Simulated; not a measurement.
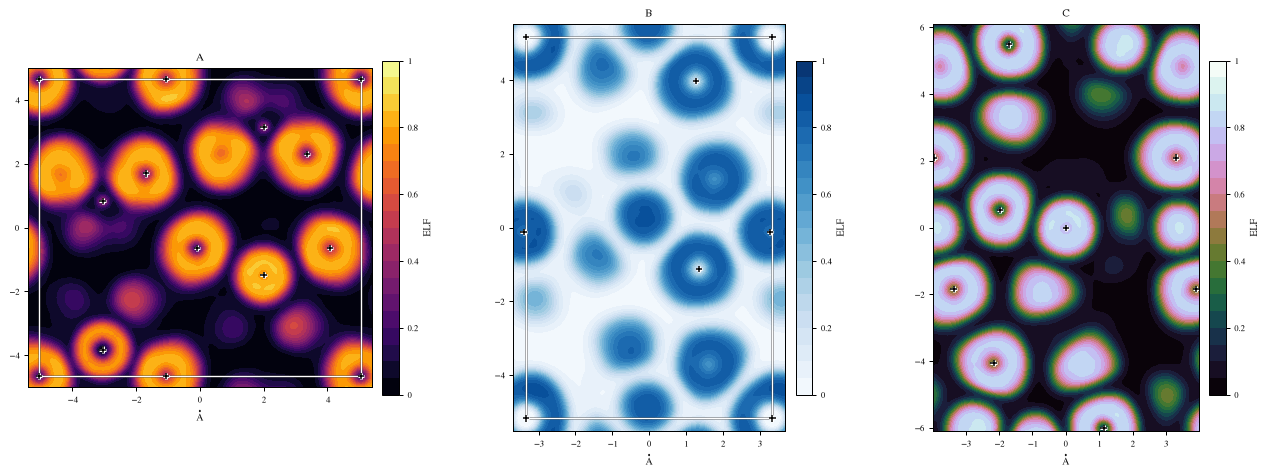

The electron localisation function of 3 systems, each on a plane through atoms (crosses mark nuclei in the plane).

Theory: DFT PBEsol, scalar-relativistic, plane waves, PAW.

System 1: LaHf₇O₁₆ (cell with a defect), the (011) plane of the calculation cell. Spin-polarised.

```cif
data_structure
_symmetry_space_group_name_H-M 'P 1'
_symmetry_Int_Tables_number 1
_cell_length_a 6.6913
_cell_length_b 7.2641
_cell_length_c 7.2641
_cell_angle_alpha 90.908
_cell_angle_beta 116.226
_cell_angle_gamma 116.226
_cell_volume 274.18
loop_
_atom_site_label
_atom_site_type_symbol
_atom_site_fract_x
_atom_site_fract_y
_atom_site_fract_z
_atom_site_occupancy
La1 La 0.28699 0.01490 0.53262 1
Hf1 Hf 0.28933 0.51626 0.05546 1
Hf2 Hf 0.20406 0.44790 0.48669 1
Hf3 Hf 0.20702 0.94597 0.97239 1
Hf4 Hf 0.71147 0.49262 0.94966 1
Hf5 Hf 0.71118 0.98021 0.43736 1
Hf6 Hf 0.79614 0.06347 0.01303 1
Hf7 Hf 0.78627 0.55324 0.51556 1
O1 O 0.99237 0.11764 0.34900 1
O2 O 0.01390 0.60213 0.86162 1
O3 O 0.50046 0.14961 0.91614 1
O4 O 0.47778 0.63757 0.39388 1
O5 O 0.98681 0.40531 0.13923 1
O6 O 0.96863 0.89144 0.64116 1
O7 O 0.52508 0.39057 0.61398 1
O8 O 0.51782 0.84949 0.08514 1
O9 O 0.69961 0.04850 0.70451 1
O10 O 0.67702 0.55915 0.20451 1
O11 O 0.84201 0.80930 0.96767 1
O12 O 0.80585 0.29236 0.45313 1
O13 O 0.32382 0.44149 0.80416 1
O14 O 0.33014 0.90986 0.26978 1
O15 O 0.16055 0.67910 0.56607 1
O16 O 0.18572 0.20191 0.06726 1
```

System 2: Hf₅TaSi₆O₂₄ (cell charge +1, with a compensating background) (cell with a defect), the (110) plane of the calculation cell. 

```
Ta Hf Si O
1.0
     0.00000    6.58202    0.00000
    -6.58202    0.00000    0.00000
     3.29101   -3.29101    8.94920
Ta Hf Si O
1 5 6 24
Direct
  0.66667 0.66667 0.33333
  0.33310 0.33310 0.66621
  0.00023 0.00023 0.00046
  0.58261 0.08261 0.16522
  0.25072 0.75072 0.50145
  0.91667 0.41667 0.83333
  0.08313 0.58313 0.16625
  0.75021 0.25021 0.50042
  0.41667 0.91667 0.83333
  0.50066 0.50066 0.00132
  0.16667 0.16667 0.33333
  0.83267 0.83267 0.66534
  0.25566 0.44051 0.88103
  0.92024 0.10647 0.21293
  0.58941 0.76821 0.53641
  0.02325 0.33770 0.04649
  0.68957 0.99972 0.37913
  0.35536 0.67182 0.71073
  0.02325 0.70879 0.04649
  0.68957 0.37941 0.37913
  0.35536 0.03891 0.71073
  0.29269 0.10647 0.21293
  0.94700 0.76821 0.53641
  0.62537 0.44051 0.88103
  0.56513 0.74392 0.13025
  0.22687 0.41309 0.45373
  0.89282 0.07767 0.78564
  0.33361 0.64377 0.28754
  0.99563 0.31009 0.62017
  0.66151 0.97797 0.95594
  0.95393 0.64377 0.28754
  0.62454 0.31009 0.62017
  0.29443 0.97797 0.95594
  0.22687 0.04065 0.45373
  0.89282 0.70796 0.78564
  0.56513 0.38633 0.13025
```

System 3: GdHf₇O₁₆ (cell charge −1, with a compensating background) (cell with a defect), the (101) plane of the calculation cell. Spin-polarised.

```xyz
24
Lattice="-4.2173 0.0000 -5.1950 5.0957 5.1771 -0.0019 5.0957 -5.1771 -0.0019" Properties=species:S:1:pos:R:3 pbc="T T T"
Gd    1.6701   -2.7589   -1.5089
Hf    1.6681    2.3748   -1.5113
Hf    3.8803   -0.2105   -1.0578
Hf    8.9232   -0.2011   -1.0923
Hf    4.3187   -2.3635   -3.6902
Hf    4.2800    2.8203   -3.6676
Hf   -2.9888    0.2374   -4.1211
Hf    2.1188    0.2258   -4.1087
O     2.3589   -1.2512   -0.0021
O     7.3807   -1.3484   -0.0930
O     3.3281   -3.9814   -2.5800
O     3.2315    1.2727   -2.4733
O    -1.4060    1.3691   -5.1167
O     3.7203    1.2942   -5.0322
O     2.8332   -1.1747   -2.7345
O     2.6120    3.9451   -2.6824
O     0.9245   -3.4024   -3.5676
O     0.9860    1.8006   -3.4735
O     5.4742   -0.8358   -4.3700
O     0.3865   -0.8207   -4.2893
O     4.9773   -1.8349   -1.7149
O     4.8424    3.3944   -1.7607
O     5.6194    0.6904   -0.8333
O     0.5495    0.7589   -0.9043
```

Question: Match each panel to its system.

Answer: Panel A is system 2, Hf₅TaSi₆O₂₄: the plane holds Ta, Hf, Si and O. Si–O (1.63 Å): the ELF peaks at about 0.85 between the atoms, as expected for a polar covalent bond. Panel B is system 1, LaHf₇O₁₆: the plane holds La, Hf and O. Panel C is system 3, GdHf₇O₁₆: the plane holds Gd, Hf and O.

Timing: 3 timed runs behind this (PBEsol relaxation; inputs of 24 to 36 atoms) took 13 to 56 s of wall time each, on 8 threads of AMD EPYC 9B14 (Zen 4). Launch command: `dft run input.yaml --threads 8 --pin off --max-ram 16384MiB --backend cpu --events-out ev --progress --plain --runs-dir out`. The hosts were shared, and the program was a development build.
